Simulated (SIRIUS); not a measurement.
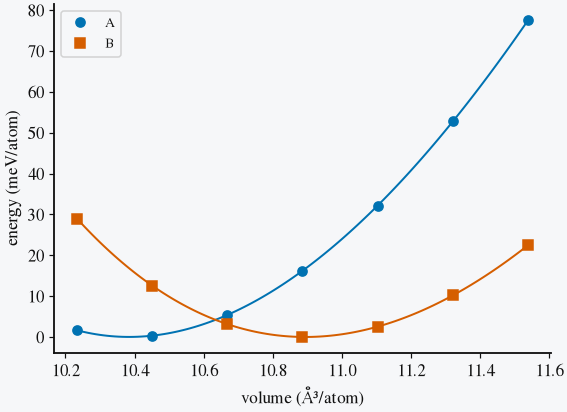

The figure compares two calculations of the energy against volume, each curve from its own zero. The first is for Co, space group P-3m1 (No. 164).

The cell holds 2 atoms.

Method: all-electron LAPW DFT, collinear spins; energies at scaled volumes of the given cell, shape and fractions fixed, counted from the fit's minimum, third-order Birch-Murnaghan fit (SIRIUS 7.12.0). Level: PBE, collinear spin.

- k mesh: 12×12×7
- occupations: Fermi–Dirac
- smearing width: 0.05 eV
- potentials: all electron FP LAPW
- program settings: basis apw+lo standard, gk cutoff 4 1/bohr, pw cutoff 21 1/bohr

In the second, the level changes from PBE to PBEsol.

**Which of A and B is the second calculation, and what did the change do?**

A. The equilibrium volume falls from 10.89 to 10.38 Å³/atom (−4.7 %) and the bulk modulus rises from 208 to 232 GPa (+12 %).

For both, limits of the calculation: shape and atomic fractions are frozen while scaling, which makes layered, chain and framework solids too stiff.

V0 and the bulk modulus come from third-order Birch–Murnaghan fits.

Wall-clock times with 2 atoms in the input: PBE equation of state, 14 min on one thread of Arm Neoverse V1; PBEsol equation of state, 15 min on one thread of Intel Xeon Platinum 8259CL (Skylake/Cascade Lake). Each time covers all that its run computed. The hosts were shared, so the times are rough.
